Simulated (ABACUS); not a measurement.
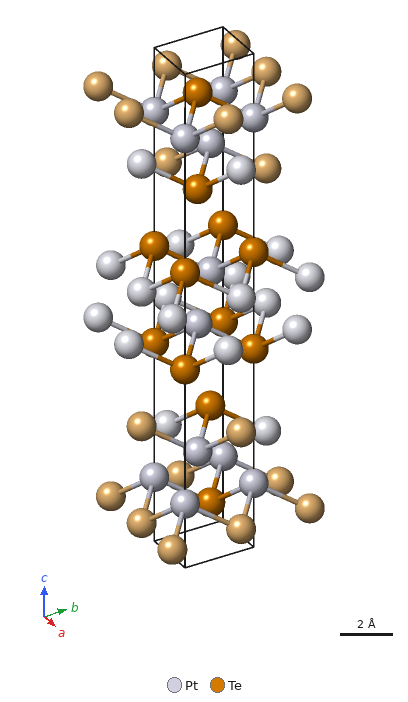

Fig. 1: The input geometry (ball-and-stick view of the cell 3 times as large as that of the calculation, set on its symmetry axes, seen slightly off an axis; neighbours outside the cell are drawn fainter). An atom can appear more than once, as a periodic image.

Run report: PtTe, single-point calculation at one volume of an equation of state (part 1 of 2)

PtTe (R-3m, 4 atoms in the cell), computed with Kohn-Sham DFT of a periodic cell, PBEsol, PseudoDojo NC SR 0.4.1 PBEsol standard, no spin polarisation (ABACUS 3.10.1).

The structure derives from an entry of the Crystallography Open Database. It belongs to a series of runs on one base structure; here: volume scaled by 0.98.

### Output
```
ABACUS v3.10.1

               Atomic-orbital Based Ab-initio Computation at UStc

 ------------------------------------------------------------------------------------

 READING GENERAL INFORMATION
                           global_out_dir = OUT.TePt/
                           global_in_card = INPUT
                               pseudo_dir = ./
                              orbital_dir =
                                    DSIZE = 4
                                    GSIZE = 1

 READING UNITCELL INFORMATION
                                    ntype = 2
                  lattice constant (Bohr) = 1.88973
              lattice constant (Angstrom) = 1

 READING ATOM TYPE 1
                               atom label = Pt
                      L=0, number of zeta = 1
                      L=1, number of zeta = 1
                      L=2, number of zeta = 1
             number of atom for this type = 2

 READING ATOM TYPE 2
                               atom label = Te
                      L=0, number of zeta = 1
                      L=1, number of zeta = 1
                      L=2, number of zeta = 1
             number of atom for this type = 2

                        TOTAL ATOM NUMBER = 4
DIRECT COORDINATES
    atom                   x                   y                   z     mag                  vx                  vy                  vz
taud_Pt1            0.1296666667        0.1296666667        0.1296666667  0.0000        0.0000000000        0.0000000000        0.0000000000
taud_Pt2            0.8703333333        0.8703333333        0.8703333333  0.0000        0.0000000000        0.0000000000        0.0000000000
taud_Te1            0.4020000000        0.4020000000        0.4020000000  0.0000        0.0000000000        0.0000000000        0.0000000000
taud_Te2            0.5980000000        0.5980000000        0.5980000000  0.0000        0.0000000000        0.0000000000        0.0000000000

                          Volume (Bohr^3) = 599.2
                             Volume (A^3) = 88.7922

 Lattice vectors: (Cartesian coordinate: in unit of a_0)
             +1.96827            +1.13638            +6.61633
             -1.96827            +1.13638            +6.61633
                   +0            -2.27276            +6.61633
 Reciprocal vectors: (Cartesian coordinate: in unit of 2 pi/a_0)
            +0.254031           +0.146665          +0.0503804
            -0.254031           +0.146665          +0.0503804
                   +0           -0.293329          +0.0503804
 The esolver type has been set to : ksdft_pw

                PAO radial cut off (Bohr) = 7

 Read in pseudopotential file is Pt.upf
                     pseudopotential type = NC
          exchange-correlation functional = PBESOL
                 nonlocal core correction = 1
                        valence electrons = 18
                                     lmax = 3
                           number of zeta = 4
                     number of projectors = 8
                           L of projector = 0
                           L of projector = 0
                           L of projector = 1
                           L of projector = 1
                           L of projector = 2
                           L of projector = 2
                           L of projector = 3
                           L of projector = 3
                PAO radial cut off (Bohr) = 7

 Read in pseudopotential file is Te.upf
                     pseudopotential type = NC
          exchange-correlation functional = PBESOL
                 nonlocal core correction = 1
                        valence electrons = 16
                                     lmax = 2
                           number of zeta = 3
                     number of projectors = 6
                           L of projector = 0
                           L of projector = 0
                           L of projector = 1
                           L of projector = 1
                           L of projector = 2
                           L of projector = 2
     initial pseudo atomic orbital number = 38

 SETUP THE ELECTRONS NUMBER
            electron number of element Pt = 18
      total electron number of element Pt = 36
            electron number of element Te = 16
      total electron number of element Te = 32
            AUTOSET number of electrons:  = 68
                           occupied bands = 34
                                   NBANDS = 41
                                   NLOCAL = 36

%%%%%%%%%%%%%%%%%%%%%%%%%%%%%%%%%%%%%%%%%%%%%%%%%%%%%%%%%%%%%%%%%%%%%%%%%%%%%%%%%%%%%%%%%%%%%%%%%%%%%%%%%%
 Warning: the number of valence electrons in pseudopotential > 10 for Pt: [Xe] 4f14 5d9 6s1
 Warning: the number of valence electrons in pseudopotential > 6 for Te: [Kr] 4d10 5s2 5p4
 Pseudopotentials with additional electrons can yield (more) accurate outcomes, but may be less efficient.
 If you're confident that your chosen pseudopotential is appropriate, you can safely ignore this warning.
%%%%%%%%%%%%%%%%%%%%%%%%%%%%%%%%%%%%%%%%%%%%%%%%%%%%%%%%%%%%%%%%%%%%%%%%%%%%%%%%%%%%%%%%%%%%%%%%%%%%%%%%%%

 SETUP THE PLANE WAVE BASIS
 energy cutoff for charge/potential (unit:Ry) = 336
            fft grid for charge/potential = [ 80, 80, 80 ]
                        fft grid division = [ 1, 1, 1 ]
        big fft grid for charge/potential = [ 80, 80, 80 ]
                                     nbxx = 512000
                                     nrxx = 512000

 SETUP PLANE WAVES FOR CHARGE/POTENTIAL
                    number of plane waves = 62329
                         number of sticks = 2527

 PARALLEL PW FOR CHARGE/POTENTIAL
     PROC   COLUMNS(POT)             PW
        1           2527          62329
 --------------- sum -------------------
        1           2527          62329
                            number of |g| = 4466
                                  max |g| = 30.3902
                                  min |g| = 0

----------- Double Check Mixing Parameters Begin ------------
mixing_type: broyden
mixing_beta: 0.7
mixing_gg0: 1
mixing_gg0_min: 0.1
mixing_ndim: 8
----------- Double Check Mixing Parameters End ------------

 LATTICE VECTORS: (CARTESIAN COORDINATE: IN UNIT OF A0)
             +1.96827            +1.13638            +6.61633
             -1.96827            +1.13638            +6.61633
                   +0            -2.27276            +6.61633
                       right hand lattice = 1
                                   NORM_A = 6.9958
                                   NORM_B = 6.9958
                                   NORM_C = 6.9958
                           ALPHA (DEGREE) = 32.6816
                           BETA  (DEGREE) = 32.6816
                           GAMMA (DEGREE) = 32.6816

 The lattice vectors have been changed (STRU_SIMPLE.cif)

(for optimal symmetric configuration:)
                             BRAVAIS TYPE = 7
                     BRAVAIS LATTICE NAME = 07. Rhombohedral (Trigonal) cell
                                    ibrav = 7
                                    IBRAV = 7
                                  BRAVAIS = TRIGONAL (RHOMBOEDRIC) CELL
                       LATTICE CONSTANT A = 6.9958
                               COS(ALPHA) = 0.841685
Original cell was already a primitive cell.
                        ROTATION MATRICES = 12
              PURE POINT GROUP OPERATIONS = 12
                   SPACE GROUP OPERATIONS = 12
                                       C2 = 3
                                       C3 = 2
                                       C4 = 0
                                       C6 = 0
                                       S1 = 3
                                       S3 = 0
                                       S4 = 0
                                       S6 = 2
                              POINT GROUP = D_3d
                                       C2 = 3
                                       C3 = 2
                                       C4 = 0
                                       C6 = 0
                                       S1 = 3
                                       S3 = 0
                                       S4 = 0
                                       S6 = 2
               POINT GROUP IN SPACE GROUP = D_3d

 SETUP K-POINTS
                                    nspin = 1
                   Input type of k points = Monkhorst-Pack(Gamma)
                                   nkstot = 512
                       right hand lattice = 1
(for reciprocal lattice: )
                             BRAVAIS TYPE = 7
                     BRAVAIS LATTICE NAME = 07. Rhombohedral (Trigonal) cell
                                    ibrav = 7
                       right hand lattice = 1
(for k-lattice: )
                             BRAVAIS TYPE = 7
                     BRAVAIS LATTICE NAME = 07. Rhombohedral (Trigonal) cell
                                    ibrav = 7
                       right hand lattice = 1
                        ROTATION MATRICES = 12
                               nkstot_ibz = 65
K-POINTS REDUCTION ACCORDING TO SYMMETRY
     IBZ    DIRECT_X    DIRECT_Y    DIRECT_Z  WEIGHT  ibz2bz
       1  0.00000000  0.00000000  0.00000000  0.0020       0
       2  0.12500000  0.00000000  0.00000000  0.0117       1
       3  0.25000000  0.00000000  0.00000000  0.0117       2
       4  0.37500000  0.00000000  0.00000000  0.0117       3
       5  0.50000000  0.00000000  0.00000000  0.0059       4
       6  0.12500000  0.12500000  0.00000000  0.0117       9
       7  0.25000000  0.12500000  0.00000000  0.0234      10
       8  0.37500000  0.12500000  0.00000000  0.0234      11
       9  0.50000000  0.12500000  0.00000000  0.0234      12
      10 -0.12500000  0.37500000  0.00000000  0.0234      13
      11 -0.12500000  0.25000000  0.00000000  0.0234      14
      12 -0.12500000  0.12500000  0.00000000  0.0117      15
      13  0.25000000  0.25000000  0.00000000  0.0117      18
      14  0.37500000  0.25000000  0.00000000  0.0234      19
      15  0.50000000  0.25000000  0.00000000  0.0234      20
      16 -0.25000000  0.37500000  0.00000000  0.0234      21
      17 -0.25000000  0.25000000  0.00000000  0.0117      22
      18  0.37500000  0.37500000  0.00000000  0.0117      27
      19  0.50000000  0.37500000  0.00000000  0.0234      28
      20 -0.37500000  0.37500000  0.00000000  0.0117      29
      21  0.50000000  0.50000000  0.00000000  0.0059      36
      22  0.12500000  0.12500000  0.12500000  0.0039      73
      23  0.12500000  0.12500000  0.25000000  0.0117      74
      24  0.12500000  0.12500000  0.37500000  0.0117      75
      25  0.50000000  0.12500000  0.12500000  0.0117      76
      26 -0.12500000  0.37500000 -0.12500000  0.0117      77
      27 -0.25000000  0.12500000  0.12500000  0.0117      78
      28 -0.12500000  0.12500000  0.12500000  0.0117      79
      29  0.25000000  0.25000000  0.12500000  0.0117      82
      30  0.37500000  0.25000000  0.12500000  0.0234      83
[... 35 further k points ...]

                               nkstot now = 65
[... K-POINTS DIRECT COORDINATES: 65 rows ...]

           k-point number in this process = 17
       minimum distributed K point number = 16
[... stars of the k points ...]

[... K-POINTS CARTESIAN COORDINATES: 17 rows ...]

[... K-POINTS DIRECT COORDINATES: 17 rows ...]

 SETUP PLANE WAVES FOR WAVE FUNCTIONS
     energy cutoff for wavefunc (unit:Ry) = 84
              fft grid for wave functions = [ 80, 80, 80 ]
                    number of plane waves = 9279
                         number of sticks = 717

 PARALLEL PW FOR WAVE FUNCTIONS
     PROC   COLUMNS(POT)             PW
        1            717           9279
 --------------- sum -------------------
        1            717           9279

 SETUP NONLOCAL PSEUDOPOTENTIALS IN PLANE WAVE BASIS
 Pt non-local projectors:
 projector 1 L=0
 projector 2 L=0
 projector 3 L=1
 projector 4 L=1
 projector 5 L=2
 projector 6 L=2
 projector 7 L=3
 projector 8 L=3
 Te non-local projectors:
 projector 1 L=0
 projector 2 L=0
 projector 3 L=1
 projector 4 L=1
 projector 5 L=2
 projector 6 L=2
      TOTAL NUMBER OF NONLOCAL PROJECTORS = 100

 Init Non-Local PseudoPotential table :
 Init Non-Local-Pseudopotential done.

                                     npwx = 7803

 Make real space PAO into reciprocal space.
       max mesh points in Pseudopotential = 701
     dq(describe PAO in reciprocal space) = 0.01
                                    max q = 1104

 number of pseudo atomic orbitals for Pt is 4
WARNING: norm of atomic wavefunction # 3 of atomic type Pt is 0.999889, renormalized
WARNING: norm of atomic wavefunction # 4 of atomic type Pt is 0.997658, renormalized

 number of pseudo atomic orbitals for Te is 3
WARNING: norm of atomic wavefunction # 2 of atomic type Te is 0.999977, renormalized
WARNING: norm of atomic wavefunction # 3 of atomic type Te is 0.99875, renormalized

 -------------------------------------------
 SELF-CONSISTENT
 -------------------------------------------

                                 init_chg = atomic

 PW ALGORITHM --------------- ION=   1  ELEC=   1--------------------------------

 Notice: Threshold on eigenvalues was too large.
 hsover_error=0.68 > DRHO=0.186134
 Origin diag ethr = 0.01
 New diag ethr = 0.000273727

 Density error is 0.186417110699
                          Error Threshold = 0.000273726936568
----------------------------------------------------------
     Energy           Rydberg                 eV
----------------------------------------------------------
 E_KohnSham     -940.9725801226      -12802.5887514284
 E_Harris       -948.5639183041      -12905.8742061417
 E_Fermi        1.1340979935         15.4301948016
----------------------------------------------------------

 PW ALGORITHM --------------- ION=   1  ELEC=   2--------------------------------

 Density error is 0.259563646836
                          Error Threshold = 0.000274142809851
----------------------------------------------------------
     Energy           Rydberg                 eV
----------------------------------------------------------
 E_KohnSham     -940.9783079029      -12802.6666818781
 E_Harris       -932.0831264234      -12681.6415290123
 E_Fermi        1.0976115860         14.9337717603
----------------------------------------------------------

 PW ALGORITHM --------------- ION=   1  ELEC=   3--------------------------------

 Density error is 0.0242426998263
                          Error Threshold = 0.000274142809851
----------------------------------------------------------
     Energy           Rydberg                 eV
----------------------------------------------------------
 E_KohnSham     -941.0316300271      -12803.3921665967
 E_Harris       -943.5856441099      -12838.1413108943
 E_Fermi        1.1161862433         15.1864929376
----------------------------------------------------------

 PW ALGORITHM --------------- ION=   1  ELEC=   4--------------------------------

 Density error is 0.000580396573928
                          Error Threshold = 3.56510291563e-05
----------------------------------------------------------
     Energy           Rydberg                 eV
----------------------------------------------------------
 E_KohnSham     -941.0354614364      -12803.4442955944
 E_Harris       -940.7816410489      -12799.9908920556
 E_Fermi        1.1116311429         15.1245176170
----------------------------------------------------------

 PW ALGORITHM --------------- ION=   1  ELEC=   5--------------------------------

 Density error is 8.39819154478e-06
                          Error Threshold = 8.53524373423e-07
----------------------------------------------------------
     Energy           Rydberg                 eV
----------------------------------------------------------
 E_KohnSham     -941.0355761918      -12803.4458569214
 E_Harris       -941.0465269731      -12803.5948499446
 E_Fermi        1.1118865322         15.1279923680
----------------------------------------------------------

 PW ALGORITHM --------------- ION=   1  ELEC=   6--------------------------------

 Density error is 3.77491513039e-07
                          Error Threshold = 1.23502816835e-08
```

Launch command: `OMP_NUM_THREADS=1 mpirun -np 4 abacus > log`.
